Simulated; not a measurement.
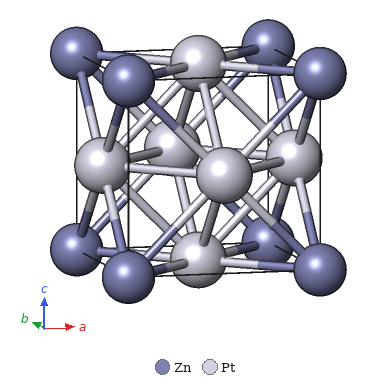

An orthographic ball-and-stick view of the structure, slightly off an axis. One conventional unit cell is framed, with atoms on its boundary repeated.

The cell measures a = 3.99 Å, b = 3.99 Å, c = 3.99 Å, α = 90.00°, β = 90.00°, γ = 90.00°.

The bonds drawn are Pt–Pt up to 3.16 Å, Pt–Zn up to 3.15 Å (cut-off distances).

Read off the composition.

Answer. ZnPt3. The cell holds 1 Zn, 3 Pt, counting shared atoms by their share.

Which space group does it belong to?

Answer. Pm-3m (No. 221), with Zn on 1a and Pt on 3c.

What structure family is shown?

Answer. Cu₃Au (L1₂) type.

Describe the connectivity.

Answer. The bonds build a three-dimensional framework.

Origin of the cell: a structure as deposited in the Crystallography Open Database. Later steps of the study changed the cell or its atoms. An electronic-structure calculation with the program was run on it.

At this level of theory the run's own cell isn't at rest (stretched, at -17 GPa), so its distances can differ from those at equilibrium, the more so the softer the solid.

The PBEsol single point behind this (4 atoms in its input) took 21 s of wall time on one thread of Arm Neoverse V1, with a peak memory of 0.46 GiB. Command: `dft run input.yaml --threads 1 --pin off --max-ram 2560MiB --backend cpu --events-out ev --progress --plain --runs-dir out`. The host was shared, and the program was a development build.
